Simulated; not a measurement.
Consider TcB$_{2}$.

```xyz
6
Lattice="2.9099 0.0000 0.0000 -1.4549 2.5200 0.0000 0.0000 0.0000 7.4846" Properties=species:S:1:pos:R:3 pbc="T T T"
Tc    1.4549    0.8400    5.6134
Tc    0.0000    1.6800    1.8711
B     0.0000    1.6800    4.1012
B     1.4549    0.8400    3.3834
B     1.4549    0.8400    0.3589
B     0.0000    1.6800    7.1257
```

Space group P6₃/mmc; a cell that goes back to a database of computed crystals (as listed there, or changed since), not necessarily the ambient phase; computed pressure about −4 GPa in this cell.

Level of theory: Kohn-Sham DFT of a periodic cell, PBE, built-in PAW.

Question: What will maps of the valence pseudo-density and electron localisation function show?

Answer: Tc–B (2.23 Å): the density is about 0.59 e/Å³ at the midpoint; the ELF peaks at about 0.65 in the valence shell of B, 0.7 Å from its nucleus, and is about 0.25 at the midpoint.

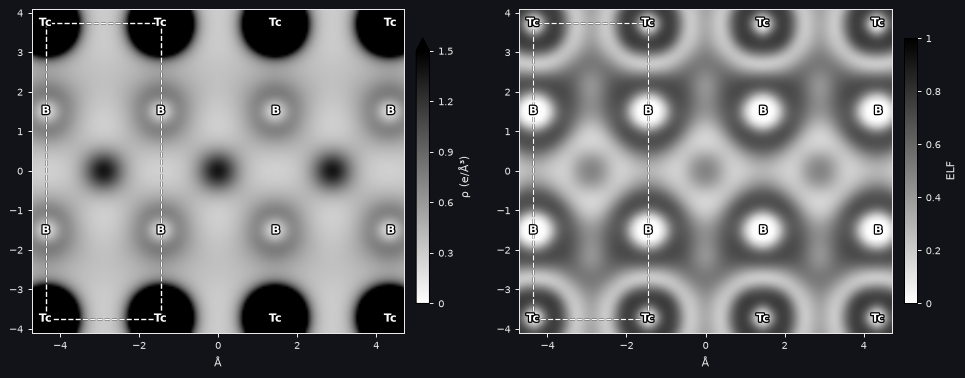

Computed valence pseudo-density and electron localisation function on the (100) plane of the conventional cell, in this order. Atoms just off the plane (Tc, 0.8 Å away and B, 0.8 Å away) can leave unmarked features too.

The density is the valence pseudo-density of a PAW calculation; it isn't the true density close to the nuclei.

Time and hardware: the PBE single point behind this (6 atoms in its input) took 1.9 s of wall time on 2 threads of Intel Xeon Platinum 8581C (Emerald Rapids), with a peak memory of 0.44 GiB. Command: `dft run input.yaml --threads 2 --pin off --max-ram 5120MiB --backend cpu --events-out ev --progress --plain --runs-dir out`. The host was shared, and the program was a development build.
